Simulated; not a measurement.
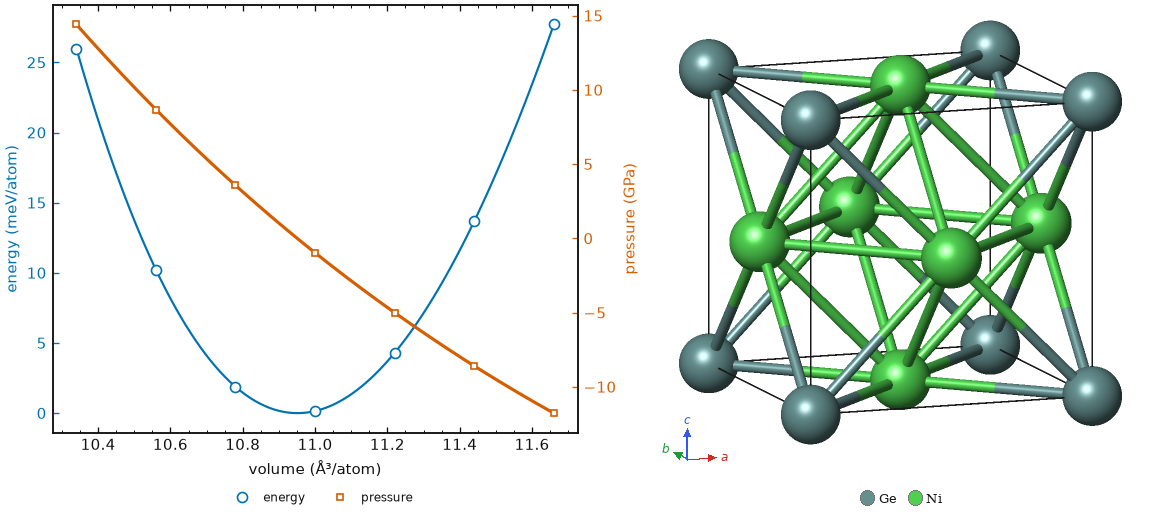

The plot gives the computed energy and pressure against volume for Ni₃Ge, space group Pm-3m (No. 221). The conventional cell is drawn beside the plot.

Starting cell:
```yaml
crystal:
  lattice:
    - [3.53033, 0.00000, 0.00000]
    - [0.00000, 3.53033, 0.00000]
    - [0.00000, 0.00000, 3.53033]
  atoms:
    - { symbol: Ge, position: [0.00000, 0.00000, 0.00000] }
    - { symbol: Ni, position: [0.50000, 0.50000, 0.00000] }
    - { symbol: Ni, position: [0.00000, 0.50000, 0.50000] }
    - { symbol: Ni, position: [0.50000, 0.00000, 0.50000] }
```

How it was computed, with an electronic-structure code: plane-wave DFT, collinear spins; energies at scaled volumes of the given cell, shape and fractions fixed, counted from the fit's minimum, third-order Birch-Murnaghan fit. Level: PBEsol, collinear spin.

```csv
setting,value
k mesh,8×8×8
occupations,Fermi–Dirac
smearing width,0.05 eV
potentials,built-in PAW
wave cutoff,420 eV
density cutoff,1680 eV
```

Q: What equilibrium volume and bulk modulus follow from the curve?

A: A third-order Birch–Murnaghan fit gives V0 = 10.95 Å³/atom, B0 = 218 GPa and B′ = 4.8.

Q: Read off the course of the pressure.

A: It falls from 14.41 GPa at volume 10.34 Å³/atom to −11.77 GPa at 11.66 Å³/atom, and changes sign near 10.95 Å³/atom.

The computed values:

```tsv
volume (Å³/atom)	energy (meV/atom)	pressure (GPa)
10.34	25.98	14.41
10.56	10.21	8.68
10.78	1.87	3.57
11.00	0.15	-0.97
11.22	4.31	-5.00
11.44	13.68	-8.59
11.66	27.71	-11.77
```

Cost: a run of the PBEsol equation of state behind this (4 atoms in its input) took 60 s (wall time) on one thread of Intel Xeon at 2.3 GHz. The host was shared with other jobs. The program was a development build.
